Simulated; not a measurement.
Input

```
crystal:
  lattice:
    - [2.4649373942, 0.0, 0.0]
    - [1.2324826688, 2.1346903355, 0.0]
    - [0.0, 0.0, 25.748660793]
  atoms:
    - { symbol: C, position: [0.1656238015, 0.1656238015, 0.3301142559] }
    - { symbol: C, position: [0.4989565371, 0.4989565371, 0.3301441472] }
    - { symbol: C, position: [0.4979139708, 0.4979139708, 0.4611480831] }
    - { symbol: C, position: [0.8312467065, 0.8312467065, 0.4611779744] }
    - { symbol: C, position: [0.8302041402, 0.8302041402, 0.5921819102] }
    - { symbol: C, position: [0.1635368758, 0.1635368758, 0.5922118015] }
    - { symbol: C, position: [0.996870508, -0.003129492, 0.6450300824], spin: 2.0 }
basis:
  ecutwfc: 420
kpoints:
  mp_grid: { grid: [12, 12, 1] }
hamiltonian:
  xc: pbe
  dispersion: d3bj
scf:
  occupations: { method: gaussian, width: 0.05 }
output:
  forces: true
  eigenvalues: true
  populations: true
  write_density: true
  write_potential: true
  elf: true
  volumetric_format: npy
magnetization:
  spin_polarized: true
relax:
  adjacent_minimum: "off"
  f_tol: 0.03
  max_steps: 70
  constraints: [{ sites: [0, 1] }]
efield:
  axis: 3
  dipole_correction: true
  ramp_width: 0.04
```

Launched as:

```sh
dft run input.yaml --threads 1 --pin off --max-ram 2560MiB --backend cpu --events-out ev --progress --plain --runs-dir out
```

The fields are those of the relaxed geometry.

The SCF solution may not be the lowest one; the program warned that a starting moment wasn't kept; spin-polarised, but the moments vanished.

The calculation used DFT PBE+D3(BJ), scalar-relativistic, plane waves, PAW.

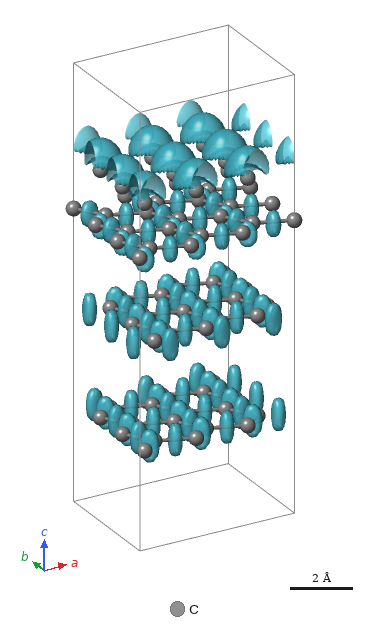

C (slab). Isosurface of the electron localisation function at 0.85 (cyan), seen slightly off an axis. Only the valence region is drawn (cores and ρ < 0.01 e/Å³ removed). Sticks mark near contacts.

Core electrons are frozen (PAW), and the valence fields are smoothed inside the atomic spheres.

**Identify the bonds, lone pairs and shells in this picture.**

The ELF exceeds this value in nine regions between bonded C–C atoms and one lobe on C, pointing away from the bonds (lone pairs), counted in one cell of 7 atoms. Counts are for one cell; the picture repeats the cell along the surface. Along the contacts the grid gives the following. C–C (1.41 Å): the ELF peaks at about 0.90 between the atoms.

Time and hardware: the PBE+D3(BJ) relaxation behind this (7 atoms in its input) took 12 min of wall time on one thread of Intel Xeon Platinum 8488C (Sapphire Rapids), with a peak memory of 0.56 GiB. The host was shared, and the program was a development build.
